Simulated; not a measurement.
A periodic structure is given below.

Space group P6_3/mmc (No. 194). a = 3.518 Å, b = 3.518 Å, c = 13.974 Å, α = 90.00°, β = 90.00°, γ = 120.00°
```csv
atom,site,symmetry,x,y,z
Te,4f,3m.,0.3333,0.6667,0.6210
Mo,2c,-6m2,0.3333,0.6667,0.2500
```

> Before looking at a picture, describe the arrangement of atoms.

Its composition is Te2Mo. The lattice is primitive hexagonal and the space group P6_3/mmc (No. 194). The prototype is 2H molybdenite (MoS₂) type. In the cell are 4 Te, 2 Mo, which makes 2 formula units. About every Te there are three Mo in a trigonal pyramidal arrangement at 2.72 Å. Mo is coordinated by six Te in a trigonal prismatic arrangement at 2.72 Å. The contacts within bonding distance build Te2Mo layers parallel to (001).

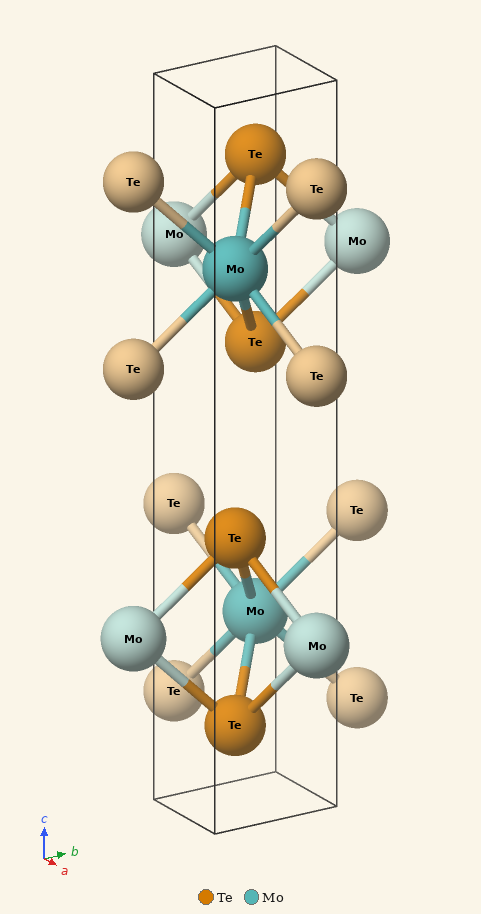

This ball-and-stick model is shown slightly off an axis. Thin lines show the conventional unit cell, with boundary atoms drawn in all their periodic places. Bonded atoms from the next cells complete the picture, in fainter colours. Colours: tellurium orange, molybdenum teal.

Starting structure: a structure as deposited in the Crystallography Open Database. Earlier steps of the study may have refined or changed the cell and positions. A calculation with the program used it as input.

A run of the PBE single point behind this (6 atoms in its input) took 6 s of wall time on one thread of Arm Neoverse V1, with a peak memory of 0.41 GiB. The command was `dft run input.yaml --threads 1 --pin off --max-ram 2560MiB --backend cpu --events-out ev --progress --plain --runs-dir out`. The host was shared, so the time is rough. The program was a development build.
